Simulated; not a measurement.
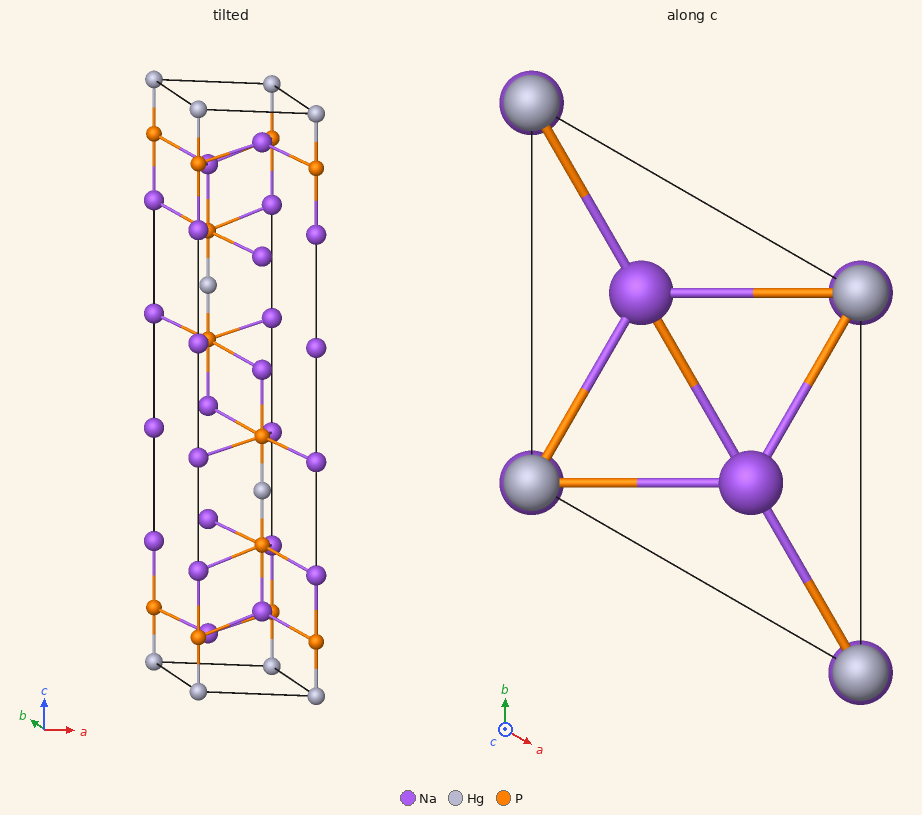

A ball-and-stick picture of a crystal structure, seen slightly off an axis and along the c axis. The parallelepiped is the conventional unit cell. Cell: a = 5.01 Å, b = 5.01 Å, c = 25.47 Å, α = 90.00°, β = 90.00°, γ = 120.00°.

The model is a structure as deposited in the Crystallography Open Database, scaled to 100.2 % of the listed volume; its atoms and cell weren't optimised. It went into a calculation with the program.

Question: Give a description of the structure.

Answer: The structure is one of Na₄HgP₂. The structure has R-3m (No. 166) symmetry and a rhombohedral (trigonal R) lattice. Cell content 12 Na, 3 Hg, 6 P; Z = 3. Hg bonds to two P in a linear arrangement at about 2.4 Å. P sits among seven Na and one Hg in a distorted cubic arrangement (about 2.9 to 3.0 Å to Na, 2.4 Å to Hg). Na takes two kinds of site: 6c with four P in a tetrahedral arrangement at about 2.9 to 3.0 Å; 6c with three P at about 3.0 Å. With all bonds counted the structure is a three-dimensional framework. Leaving out the bonds to Na, what remains is separate HgP2 groups.

All computed values are from DFT, PAW plane waves, PBE. Settings: plane-wave cutoff 420 eV, k-points about 0.25 Å⁻¹ apart, cold smearing of 0.066 eV, no spin polarisation.

Question: Is the electronic structure metallic or gapped?

Answer: A semiconductor at this level, with a gap of 0.97 eV on the k-mesh.

Question: What charge does Bader's analysis assign to each element?

Answer: Na +0.79 e; Hg -0.29 e; P -1.43 e.

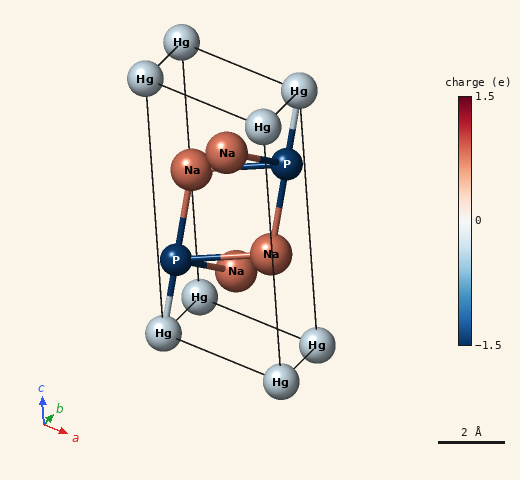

The atoms coloured by those charges. The run's cell of 7 atoms is drawn, so axes and origin can differ from the first picture.

Question: Can this geometry be taken as optimised?

Answer: No. The largest force is 0.30 eV/Å, on P. The pressure is 0.6 GPa, so the cell would expand. The stress isn't hydrostatic: its largest component is 1.6 GPa in size.

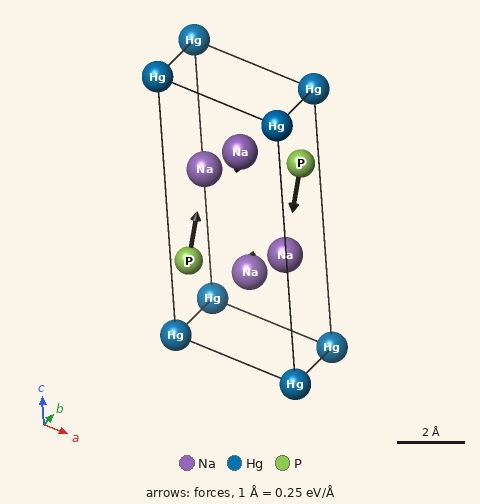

The forces as arrows. The run's cell of 7 atoms is drawn, so axes and origin can differ from the first picture.

Run time: the run behind this (7 atoms in its input) took 70 s (wall time) on one thread (processor not recorded). The program was a development build.
